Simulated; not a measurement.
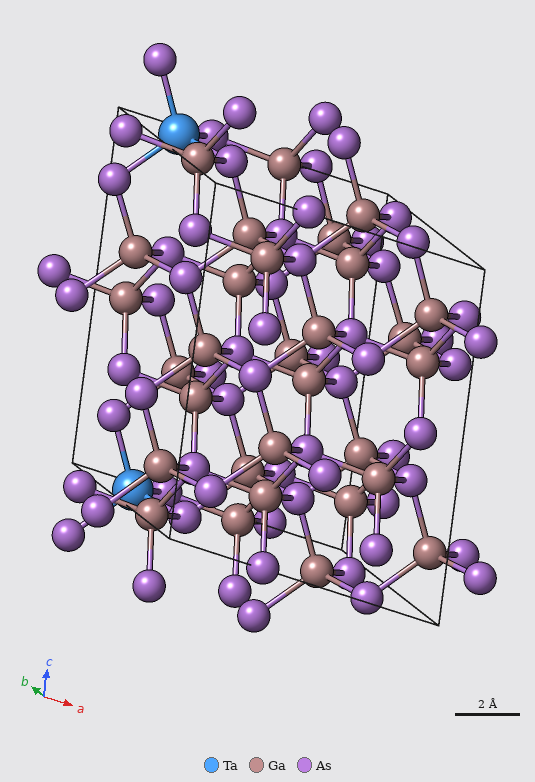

**Figure 1.** The structure (ball-and-stick view of the cell of the calculation, seen slightly off an axis; bonded neighbours outside the cell are drawn too). Near neighbours in the crystal (not all of them lie inside the picture): Ta has 4 As at 2.50 to 2.52 Å; Ga has 4 As at 2.44 to 2.47 Å; As has 3 Ga at 2.46 to 2.47 Å and 1 Ta at 2.50 to 2.52 Å; As has 4 Ga at 2.44 to 2.46 Å.

Single-point calculation, with input and output: TaGa₂₃As₂₄ (part 1 of 2)

The run: single-point calculation of TaGa₂₃As₂₄ (defect cell, 48 atoms in the cell). Method and program: DFT PBE, scalar-relativistic, plane waves, PAW, spin-polarised.

The structure derives from a Materials Project entry.

Log
```
Warning: the band count 354 (scf.n_extra_bands) hosts the net moment |M| = 0.8400 μB (N_el = 672) but caps the reachable moment at 2·n_bands − N_el = 36.0000 μB, below the 404 bands that the automatic rule leaves for it — a moment growing past the seed, or the majority channel's smearing tail, pins there with fewer empty majority states than that count leaves; raise or omit scf.n_extra_bands unless the cap is intended
Warning: checkpoint.read: spin seed differs: saved 98ebbe211931…, current bc84714e5e37…; the loaded state replaces the seed-built initial guess (but the starting_ns of a DFT+U solve that opens without the state's occupation matrices), so the run may converge into the producing seed's basin, or, where the symmetry group that follows from this deck's starting moments and starting_ns does not hold the saved magnetisation, lose that magnetisation at its first build. Where atoms have moved since the state was saved, this difference can also decide whether moments are moved with them. A self-consistent run of this deck without the state starts from its starting moments and, under a DFT+U term, its starting_ns
scf.n_extra_bands = 18 over 336 filled bands (N_el = 672.0): the run solves 354 bands
Engine: dft, aarch64-unknown-linux-gnu
Pseudopotentials: kind: paw
Pseudopotential: Ta, paw, valence charge 13, recommended cutoff 420 eV (normal), Ta.paw
Pseudopotential: Ga, paw, valence charge 13, recommended cutoff 420 eV (normal), Ga.paw
Pseudopotential: As, paw, valence charge 15, recommended cutoff 420 eV (normal), As.paw
Functional definition: PBE
  parameter kappa = 0.804
  parameter beta = 0.06672455060314922
  exchange = pbe_x(kappa = kappa, mu = beta*pi^2/3)
  correlation = pbe_c(beta = beta)
Crystal: 48 atoms, lattice volume = 1091.611 Å³
Basis set: ecut = 420 eV, 21217 PW (Γ), exchange–correlation on 128×128×192 points (8 copies of the dense FFT grid, shifted against one another)
Bands: 354, of which v1, the nominal top of the filled ones, is band 336 counted from 1 (335 counted from 0)
Symmetry: 1 space group operations
Space group: P1 (ITA 1), of the structure as read, at distance tolerance 1.0e-4 Å
Magnetic group: BNS 1.1 (UNI 1), of the structure as read, at distance tolerance 1.0e-4 Å
k-points: 8
Non-local potential: Ta, projectors of the file, l = 0: 3, l = 1: 2, l = 2: 2, l = 3: 1
Non-local potential: Ga, projectors of the file, l = 0: 2, l = 1: 2, l = 2: 3, l = 3: 1
Non-local potential: As, projectors of the file, l = 0: 2, l = 1: 2, l = 2: 3, l = 3: 1
PAW form: soft (Blöchl's): semilocal exchange-correlation on the pseudo side does not see the compensation charge
PAW one-centre angular grid: Ta, 590 points (default); XC on 64 Gauss nodes
PAW one-centre angular grid: Ga, 590 points (default); XC on 64 Gauss nodes
PAW one-centre angular grid: As, 590 points (default); XC on 64 Gauss nodes
Initial density: read from a saved state, or passed on in memory by an earlier SCF of this step, an earlier step, the calling program or the single point that the run made first
Stability of the state it starts from, as read at its close in the collinear treatment: not read negative (Ritz values of 1 − χ₀K, real part plus size of imaginary part, from 0.91 to 1.1, by its mixing steps under no symmetry); its run was given moments
Starting moments: Σ|m| = 0.92 μB on 20 of 48 sites; this step starts from the density that it was given
Initial wavefunctions: pseudopotential atomic-orbital guess
Functional: x = pbe(κ = 0.804, μ = 0.2195149727645171), c = pbe(β = 0.06672455060314922)
iter 1 solved again at ethr=1.56e-8 eV; its pass at ethr=3.10e-3 eV (dr2=1.05e-4 eV) is discarded
SCF iter   1: F=—  HF=-213502.338466 eV  |F-HF|=—  |Δ(HF+E_count)|=         —  Δρ=6.29e-7 (↑6.29e-7 ↓5.89e-7)  dr2=5.20e-8  dr2_m=8.83e-11  M=1.819 μB ∫|m|=2.029 μB  β_m=0.30  ethr=1.56e-8  ⟨swp⟩=3.4  Hψ=41801  notcnv=0
preconditioner: auto → Kerker (q_TF=auto, 2.516 Å⁻¹)  [metal: Δε(μ)=0.037 eV  Ē_g=12.375 eV  σ=0.050 eV  W_gap=0.39  n_scr=300 (ndim 8)  ℏωp=23.1 eV  f_vac=0.073  D(μ)=5.99/eV (n_scr^D=14)]
spin=Collinear: Kerker preconditioning applied to the charge; magnetization (m = ρ↑ − ρ↓) channel mixes plain (no charge-response kernel on spin).
SCF iter   2: F=—  HF=-213502.338863 eV  |F-HF|=—  |Δ(HF+E_count)|=   3.96e-4  Δρ=4.57e-7 (↑4.57e-7 ↓4.52e-7)  dr2=3.58e-8  dr2_m=3.37e-11  M=1.819 μB ∫|m|=2.029 μB  β_m=0.47  ethr=7.74e-12  ⟨swp⟩=5.6  Hψ=21587  notcnv=0
SCF iter   3: F=-213502.338863 eV  HF=-213502.338863 eV  |F-HF|=8.79e-9  |Δ(HF+E_count)|=   2.44e-9  Δρ=3.01e-7 (↑3.01e-7 ↓2.95e-7)  dr2=2.09e-8  dr2_m=1.51e-11  M=1.819 μB ∫|m|=2.029 μB  ethr=5.33e-12  ⟨swp⟩=1.0  Hψ=11410  notcnv=0
SCF 1 converged in 3 iterations: F = -213502.338863 eV  dr2 = 2.09e-8
  greatest PAW one-centre occupation: 1.000 electrons in one spin orbital (limit 2), on the Ta atom at site 0 (counted from 0), in its partial waves of l = 0
NSCF: frozen V_eff on 8 k-points
SCF converged after 3 iterations
Magnetization: 1.8186 μB (336.9093 up, 335.0907 down)
Absolute magnetization: 2.0037 μB (∫|ρ↑−ρ↓|, with the PAW one-centre terms)
Spin contamination: 0.0297 ħ² per cell (⟨S²⟩ above its minimum at these occupations)
Per-site moments (μB) at R_I (Å): [(0.7256915935246265, 1.029817221105411), (0.0006907575208658596, 1.0104103660795425), (0.013154032545511039, 1.0074405786061933), (0.013210549712083563, 1.0081148173707135), (0.0038559480425658333, 1.0067090244781116), (0.010643565457961563, 1.0086071132583116), (0.0009329675975478605, 1.009163757990915), (0.0009299741226912522, 1.0092990950668532), (0.0038624260935884295, 1.006907661277305), (0.010708625209763257, 1.0082005240593903), (0.013162121346292346, 1.0084590261903768), (0.013208269211449361, 1.0083774468105915), (0.0112254840926264, 1.0088002025991616), (0.008527258851875193, 1.0097141311183433), (0.013011531203035423, 1.008637919098012), (0.009349253391434938, 1.008939805909493), (0.0013933095463803515, 1.0091608403055135), (0.0011950148937893144, 1.0091915602990038), (0.0014498484639109757, 1.0091043209274293), (0.001442920089168231, 1.0088930820613002), (0.0013896961828411597, 1.0089859636028773), (0.00120766445248589, 1.0093187099825178), (0.009473854397570036, 1.0101283307513669), (0.013057901614914571, 1.0088830718528827), (-0.008904858869417609, 1.0157764779673009), (0.0009913189757910319, 1.0124435465871515), (0.003958017612370017, 1.009614508204853), (0.004654030321914881, 1.0089647582432304), (0.004142741188055416, 1.008637919098012), (0.0016677390951767555, 1.008939805909493), (0.00041936957122906384, 1.0093428129334945), (0.0004153170402788843, 1.0091043209274293), (0.0041872296557615854, 1.0092376118380628), (0.0016357331649532888, 1.0088930820613002), (0.004699067412434422, 1.0088830718528827), (0.004017921779610924, 1.0088002025991616), (-0.011640609740388165, 1.0139512915007864), (0.0059508808799198475, 1.0104103660795425), (-0.011535861069253675, 1.0137971518495568), (0.006899337962131904, 1.0080779182808728), (0.004917838219817673, 1.0067090244781116), (0.003019562923683838, 1.0090979913794937), (0.003660599457375506, 1.0071980159351654), (0.0035575790216804183, 1.0077696217116399), (0.004872508493771647, 1.006907661277305), (0.0030146113568945174, 1.0092990950668532), (0.0068611541581601, 1.0084590261903768), (-0.0115387086639518, 1.0137385193324053)]
Free energy (F): -213502.338863 eV
Harris-Foulkes:  -213502.338863 eV  (|F-HF|=8.79e-9)
Internal energy: -213502.331375 eV  (E = F + TS)
E sigma→0 (E₀):  -213502.335119 eV
Entropy (-TS):   -0.007488 eV (-0.156 meV/atom)
Fermi energy:    8.907092 eV
--- Per-component energies (eV) ---
  E_band       = -7623.151573
  E_kinetic    = 5518.429673
  E_local      = -93182.419868  (includes V_loc(G=0)·N_el)
  E_nonlocal   = -6309.007005
  E_hartree    = 46901.451274
  E_xc         = -3712.774557
  E_vxc        = -3445.812153  (∫ρ·V_xc dr)
  E_paw        = -98188.364401  (= ΣΔE_a)
  E_vpaw       = -4007.235208  (= ΣTr[D̂ρ^β])
  E_aug_tail   = -0.002591  (compensation charges beyond the density's cutoff)
  E_ewald      = -64529.643900
  E_smearing   = -0.007488  (= −TS)
  E_closure    = -0.000000  (closes the sum)
  Σ components = -213502.338863   (vs F -213502.338863, Δ=0.00e0)
--- Forces (eV/Å), atoms counted from 1 ---
  atom   1  Ta    -0.01122436     0.00235625    -0.02893579
  atom   2  Ga     0.00476363     0.00886484     0.01371010
  atom   3  Ga    -0.02022987    -0.00687801     0.00970210
  atom   4  Ga     0.00909654     0.01709681     0.01029365
  atom   5  Ga     0.00268533    -0.00044783     0.00125749
  atom   6  Ga    -0.01022980     0.00058229    -0.00069165
  atom   7  Ga     0.00225022    -0.00132624     0.00250264
  atom   8  Ga     0.00117312    -0.00567127    -0.00006590
  atom   9  Ga    -0.00359737    -0.00245311    -0.00329324
  atom  10  Ga     0.01346206    -0.04191485     0.03398650
  atom  11  Ga    -0.00520279     0.00642385     0.00393497
  atom  12  Ga     0.00305120    -0.00673890     0.01094915
  atom  13  Ga     0.00165421     0.00858598     0.00358097
  atom  14  Ga    -0.01564619     0.00283050     0.01312961
  atom  15  Ga    -0.01014159     0.00498964    -0.00483341
  atom  16  Ga    -0.00229840    -0.02408600     0.00600642
  atom  17  Ga    -0.00207105     0.00237440    -0.00164749
  atom  18  Ga    -0.00330585    -0.00779071     0.00631562
  atom  19  Ga     0.00508058    -0.00840697    -0.00307663
  atom  20  Ga    -0.00218354    -0.00066587     0.00160500
  atom  21  Ga     0.00418538    -0.00525697    -0.00279960
  atom  22  Ga     0.00073537     0.00158406     0.00657322
  atom  23  Ga    -0.01025915    -0.00873566     0.00583751
  atom  24  Ga    -0.01772500    -0.00855342     0.01611546
  atom  25  As     0.01131162     0.01087874     0.00447493
  atom  26  As     0.00514116    -0.00271043    -0.00727788
  atom  27  As    -0.00644889     0.00691089    -0.00040318
  atom  28  As     0.01561259    -0.01007372     0.00575041
  atom  29  As     0.00281490    -0.00026988    -0.00890654
  atom  30  As     0.00397014     0.01846785     0.00412482
  atom  31  As    -0.00267063    -0.00237725    -0.00084104
  atom  32  As     0.00139122     0.00590139     0.00048253
  atom  33  As     0.00117754     0.00764427    -0.00187158
  atom  34  As     0.00022253     0.01126278    -0.00897293
  atom  35  As     0.00511930    -0.00332880    -0.01162557
  atom  36  As     0.00549945    -0.00354555    -0.01232313
  atom  37  As    -0.00339467    -0.02331260    -0.00406565
  atom  38  As    -0.00313811     0.00307900    -0.01026252
  atom  39  As     0.02812985    -0.00076655     0.00605635
  atom  40  As    -0.00711246    -0.00438251    -0.00702570
  atom  41  As     0.00366120    -0.00225980    -0.00596541
  atom  42  As    -0.00242435    -0.00089655    -0.00194792
  atom  43  As     0.00366008     0.01648650    -0.00573920
  atom  44  As     0.00282237     0.00088090    -0.00002790
  atom  45  As     0.00294065    -0.00045107    -0.00225204
  atom  46  As    -0.00326689     0.00626737    -0.00630582
  atom  47  As     0.01043785     0.00419370    -0.00606469
  atom  48  As    -0.00947479     0.03563598    -0.01915073
  max |Σ_I F_I| component: 1.63e-5 eV/Å
--- Band table (eV; the first three rows and the last of 16) ---
  k-point 0 ↑: bands = ["-59.5480", "-26.8981", "-26.8974", "-26.8965", "-26.8958", "-26.8936", "-26.8930", "-26.8928", "-26.8925", "-26.8924", ... 144 levels left out ..., "-6.5168", "-6.5157", "-6.5149", "-6.5133", "-6.5126", "-6.5115", "-6.5112", "-6.5096", "-6.5095", "-6.5089", "-6.5078", "-6.5077", "-6.5047", "-6.5043", "-6.5038", "-6.5036", "-6.5025", "-6.5024", "-6.5014", "-6.5007", "-6.5003", "-6.4987", "-6.4984", "-6.4979", "-6.4973", "-6.4967", "-6.4954", "-6.4940", "-6.4934",
      "-6.4918", "-6.4910", "-6.4908", "-6.4898", "-6.4893", "-6.4868", "-6.4851", "-6.4845", "-6.4823", "-6.4809", "-6.4735", "-6.4733", "-6.4702", "-6.4693", "-6.4677", "-6.4668", "-6.4661", "-6.4646", "-6.4642", "-6.4636", "-6.4625", "-6.4616", "-6.4615", "-6.4612", "-6.4606", "-6.4603", "-6.4597", "-6.4590", "-6.4574", "-6.4561", "-6.4556", "-6.4545", "-6.4539", "-6.4527", "-6.4525", "-6.4519", "-6.4513", "-6.4506", "-6.4503", "-6.4488",
      "-6.4480", "-6.4470", "-6.4463", "-6.4462", "-6.4442", "-6.4430", "-6.4426", "-6.4419", "-6.4413", "-6.4402", "-6.4397", "-6.4389", "-6.4374", "-6.4366", "-6.4354", "-6.4320", "-4.4389", "-3.6488", "-3.6085", "-3.0652", "-3.0617", "-3.0532", "-3.0528", "-3.0499", "-3.0387", "-3.0206", "-2.9191", "-2.7482", "-2.6893", "-2.3796", "-2.3775", "-2.3712", "-2.3336", "-2.1838", "-2.1810", "-2.1792", "-2.1785", "-2.1669", "-2.1001", "-1.9728",
      "1.4812", "1.5860", "1.5967", "1.6295", "1.6319", "1.6915", "1.7597", "1.8830", "2.0330", "2.0406", "2.0424", "2.3523", "2.5872", "2.8976", "2.9050", "2.9437", "2.9599", "2.9748", "2.9784", "2.9908", "3.8209", "3.8324", "3.9004", "4.2375", "4.2428", "4.3757", "4.4098", "4.7884", "5.1727", "5.1757", "5.2542", "5.3332", "5.4637", "5.4796", "5.5233", "5.5259", "5.6538", "5.6614", "5.7661", "5.8071",
      "5.8877", "5.9023", "5.9497", "5.9564", "5.9780", "6.0198", "6.0436", "6.0738", "6.0940", "6.1004", "6.1186", "6.1372", "6.1542", "6.1633", "6.1757", "6.2136", "6.2145", "6.2299", "6.2731", "6.3832", "6.4277", "6.5528", "6.8599", "6.9166", "6.9765", "7.0006", "7.0464", "7.0840", "7.1694", "7.9396", "8.0777", "8.0991", "8.6962", "8.6998", "8.8693", "9.0632", "9.3837", "9.4675", "9.7542", "9.7893",
      "9.9160", "10.1249", "10.2339", "10.2642", "10.7008", "10.7544", "10.7779", "11.1340", "11.1482", "11.1720", "11.1801"]
```

The run behind this (48 atoms in its input, 3 SCF iterations) took 13 min of wall time on 8 threads of Arm Neoverse N1, with a peak memory of 13 GiB. The command was `dft run input.yaml --threads 8 --pin off --max-ram 16384MiB --backend cpu --events-out ev --progress --plain --runs-dir out`. The machine was shared, and the program was a development build.
